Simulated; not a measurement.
Consider FeCo₃.

```yaml
crystal:
  lattice:
    - [2.45908, 0.00000, 0.00000]
    - [0.00000, 2.45908, 0.00000]
    - [0.00000, 0.00000, 7.02537]
  atoms:
    - { symbol: Fe, position: [0.00000, 0.00000, 0.00000] }
    - { symbol: Co, position: [0.50000, 0.50000, 0.74339] }
    - { symbol: Co, position: [0.00000, 0.00000, 0.50000] }
    - { symbol: Co, position: [0.50000, 0.50000, 0.25661] }
```

Space group P4/mmm; a cell that goes back to a database of computed crystals (as listed there, or changed since), not necessarily the ambient phase; spin-polarised.

All numbers below come from DFT PBEsol, scalar-relativistic, plane waves, PAW.

What can the converged valence pseudo-density, electron localisation function and spin density tell about the bonding?

Co–Co (2.46 Å): ρ is about 0.36 e/Å³ halfway; the ELF is about 0.25 at the midpoint (no localised pair shows between them).
Fe–Fe (2.46 Å): ρ is about 0.37 e/Å³ halfway; the ELF is about 0.25 at the midpoint; no shared electron pair shows on this line.
The largest spin moments sit on Fe: +2.4 μB; Co: +1.7 μB (×3) in one cell of 4 atoms: parallel main moments (a ferromagnetic arrangement) in this solution. The cell of the calculation (4 atoms) carries 7.2 μB of net spin moment.

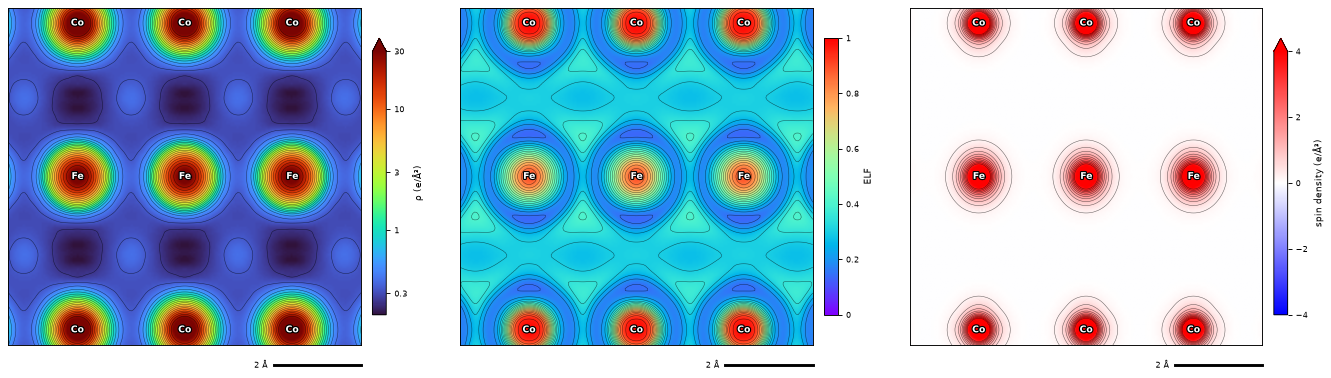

Computed valence pseudo-density, electron localisation function and spin density on the (100) plane of the conventional cell, in this order. 

Run time: the PBEsol single point behind this (4 atoms in its input) took 19 s of wall time on 2 threads of Intel Xeon 6975P-C (Granite Rapids), with a peak memory of 0.76 GiB. Launch command: `dft run input.yaml --threads 2 --pin off --max-ram 5120MiB --backend cpu --events-out ev --progress --plain --runs-dir out`. The host was shared with other jobs. The program was a development build.
